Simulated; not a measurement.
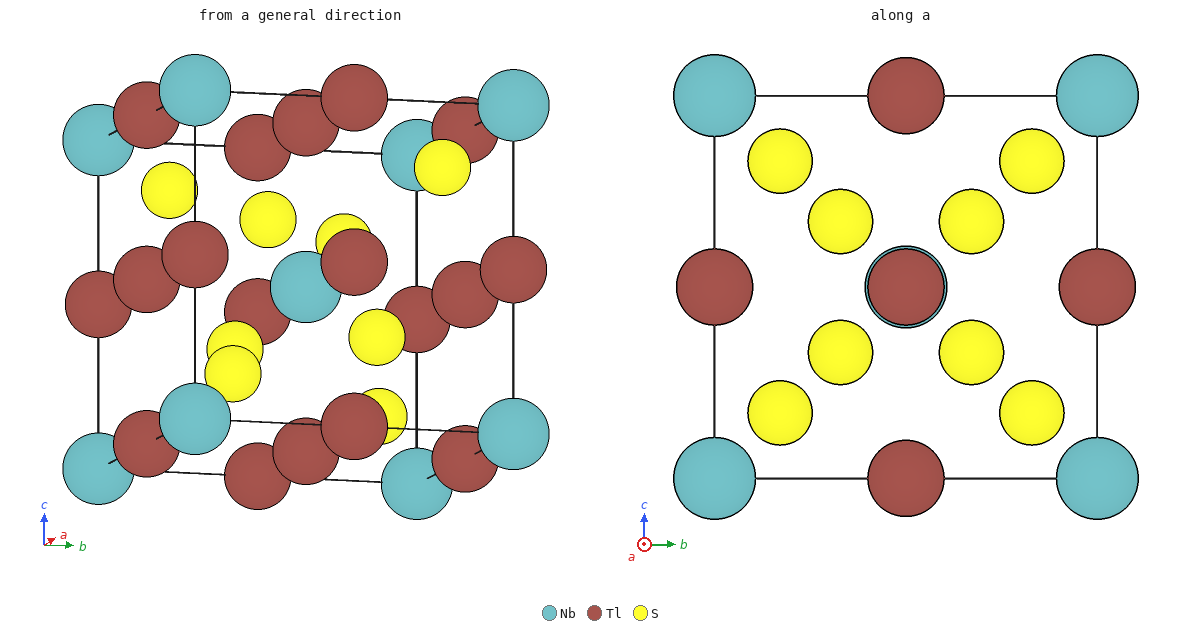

The crystal in a spheres-only representation, seen from a general direction and along the a axis. The edges of the conventional unit cell are marked.

### Which formula follows from counting the atoms?

NbTl3S4. The cell holds 2 Nb, 6 Tl, 8 S, counting shared atoms by their share.

### What lattice type does the structure have?

Body-centred cubic.

### State the space group and its number.

I-43m (No. 217), with Nb on 2a, Tl on 6b and S on 8c.

The cell started as a structure listed in the Materials Project. Earlier steps of the study may have refined or changed the cell and positions. A calculation with the program used it as input.

Cost: a run of the PBE+D3(BJ) single point behind this needed 2 s of wall time on 4 threads of Arm Neoverse V1. Shared host; development build.
